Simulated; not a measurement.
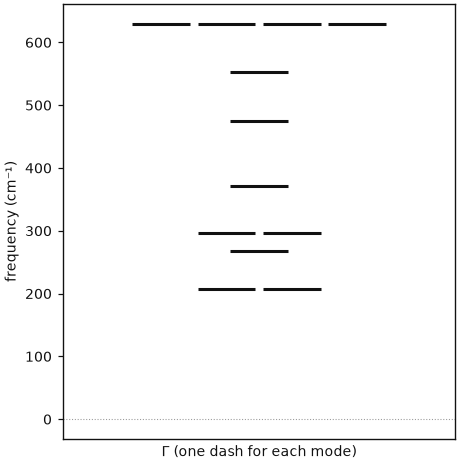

The plot gives the computed zone-centre optical phonon frequencies (the three acoustic modes are left out) for MgAl₂C₂, space group P-3m1 (No. 164).

The given structure:
```xyz
5
Lattice="3.3928 0.0000 0.0000 -1.6964 2.9383 0.0000 0.0000 0.0000 5.8289" Properties=species:S:1:pos:R:3 pbc="T T T"
Mg    0.0000    0.0000    0.0000
Al    0.0000    1.9589    2.0421
Al    1.6964    0.9794    3.7868
C     0.0000    1.9589    4.2508
C     1.6964    0.9794    1.5781
```

How it was computed, with an electronic-structure code: harmonic phonon frequencies at the zone centre with atoms at rest in the given cell, without the long-range term of polar modes, the three translations left out, imaginary frequencies are negative; plane waves with PAW datasets, Γ-centred k mesh. Level: PBEsol, no spin polarisation.

wave cutoff 420 eV; k mesh 12×12×6; occupations fixed; volume relative to the relaxed cell 1.02; phonon method linear response.

This calculation gives: highest mode 634.5 cm⁻¹ and lowest optical mode 206.8 cm⁻¹.

Now the cell is compressed by 2.0 % in volume, to 11.39 Å³/atom, with its shape relaxed. How do these quantities change?

The highest mode rises from 634.5 to 648.4 cm⁻¹ (+2.2 %) and the lowest optical mode rises from 206.8 to 219.5 cm⁻¹ (+6.1 %). The shift of the highest mode amounts to a Grüneisen parameter of 1.09.

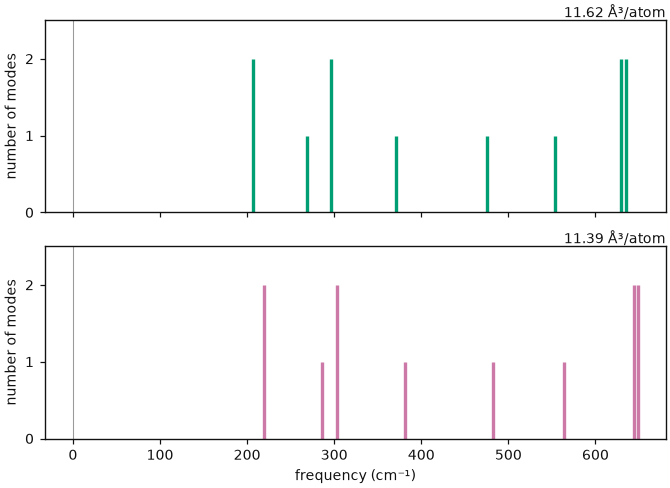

The two results together.

Two timed runs behind this (PBEsol phonon) needed 5.5 min of wall time each, on one thread of Arm Neoverse V1. Launch command: `dft run input.yaml --threads 1 --pin off --max-ram 3072MiB --backend cpu --events-out ev --progress --plain --runs-dir out`. The hosts were shared, so the times are rough. The program was a development build.
